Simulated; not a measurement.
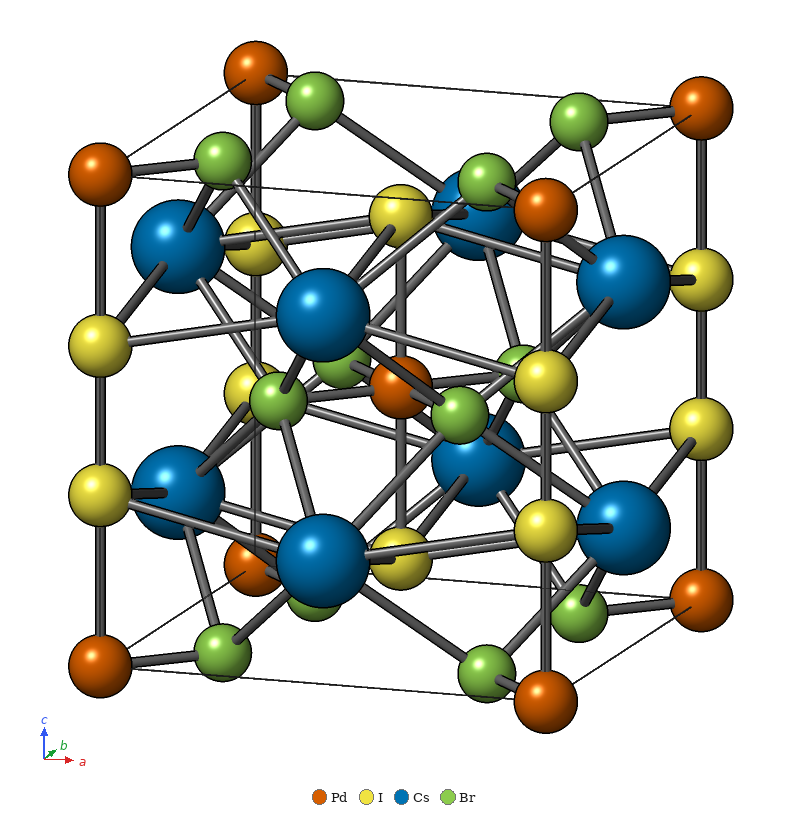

Ball-and-stick representation of a periodic structure, projected slightly off an axis. The wireframe shows the conventional unit cell. Cell: a = 8.49 Å, b = 8.49 Å, c = 9.09 Å, α = 90.00°, β = 90.00°, γ = 90.00°.

About the cell: it is a structure as deposited in the Crystallography Open Database, scaled to 100.1 % of the listed volume, and it is unrelaxed. An electronic-structure calculation with the program was run on it.

Caption:

Answer. The solid is Cs2PdI2Br4. The symmetry is that of I4/mmm (No. 139), on a body-centred tetragonal lattice. With Z = 2, the cell contains 4 Cs, 2 Pd, 4 I, 8 Br. Pd is coordinated by four Br and two I in a distorted octahedral arrangement (about 2.4 Å to Br, 3.2 Å to I). Each I atom has four Cs, one Pd and one I in a distorted octahedral arrangement (about 4.3 Å to Cs, 3.2 Å to Pd, 2.8 Å to I) around it. The Cs atoms are each bonded to eight Br and four I (about 3.8 Å to Br, 4.3 Å to I). Each Br has four Cs and one Pd (about 3.8 Å to Cs, 2.4 Å to Pd). With all bonds counted the structure is a three-dimensional framework. Leaving out the bonds to Cs, what remains is PdI2Br4 chains along [001].

The calculation: DFT, PAW plane waves, PBE, with wavefunction cutoff 420 eV, k-points about 0.26 Å⁻¹ apart, cold smearing of 0.054 eV, no spin polarisation.

Metal or not?

Answer. A semiconductor at this level, with a gap of 0.88 eV on the k-mesh.

What net charge does each kind of atom have (Bader)?

Answer. Cs +0.84 e; Pd +0.38 e; I -0.09 e; Br -0.47 e.

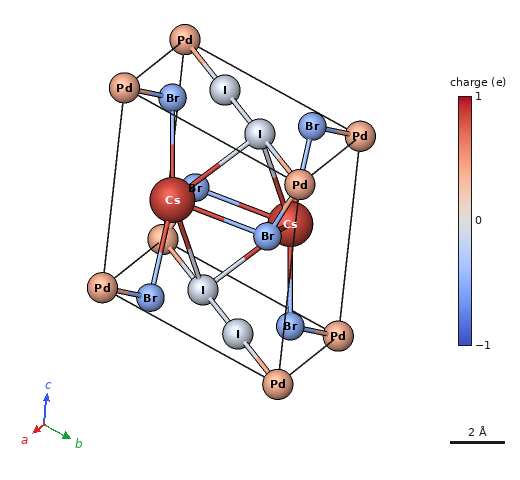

The atoms coloured by those charges. The run's cell of 9 atoms is drawn, so axes and origin can differ from the first picture.

Has the structure come to rest?

Answer. No. The largest force is 0.62 eV/Å, on I. The pressure is 1.3 GPa, so the cell would expand.

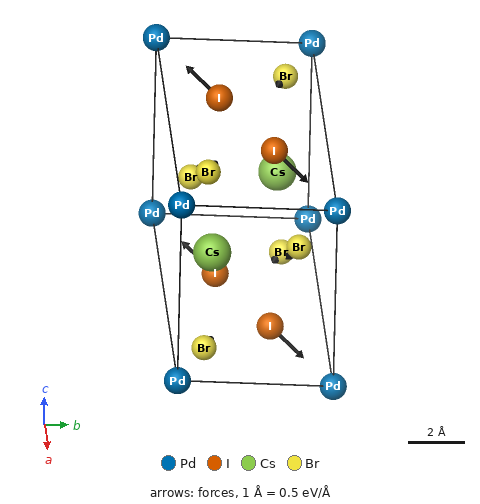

The forces as arrows. The run's cell of 9 atoms is drawn, so axes and origin can differ from the first picture.

Time and hardware: the run behind this (9 atoms in its input) took 1.8 min of wall time on one thread (processor not recorded). The program was a development build.
